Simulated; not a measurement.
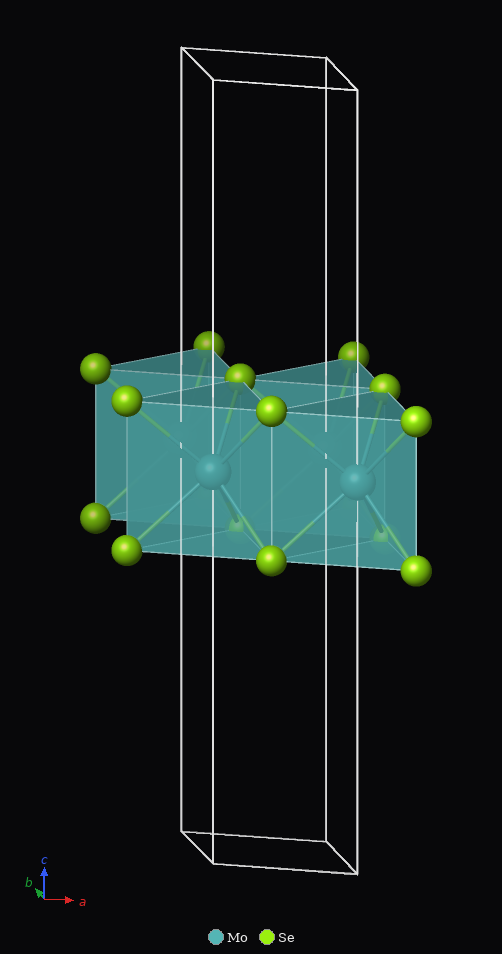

A polyhedral rendering, viewed from the side at a slight tilt. The outline marks the simulation cell. Some atoms of the next cells are drawn as well.

MoSe2, a = 3.33 Å, b = 3.33 Å, c = 17.58 Å, α = 90.00°, β = 90.00°, γ = 120.00°.

Computational set-up: DFT PBE+D3(BJ), scalar-relativistic, plane waves, PAW, wavefunction cutoff 420 eV, k-grid 9×9×2, Gaussian smearing of 0.05 eV, no spin polarisation.

**How large a gap does the method give, if there is one?**

A semiconductor at this level, with a gap of 1.42 eV on the k-mesh (the true edges may lie between mesh points, so the gap can be somewhat smaller).

Source of the structure: a structure listed in the Materials Project. The cell was then strained or its atoms displaced on purpose. The program was used for an electronic-structure calculation on it.

The PBE+D3(BJ) single point behind this (3 atoms in its input) needed 8.6 s of wall time on one thread of Intel Xeon Platinum 8259CL (Skylake/Cascade Lake), with a peak memory of 0.47 GiB. The host was shared, so the time is rough. The program was a development build.
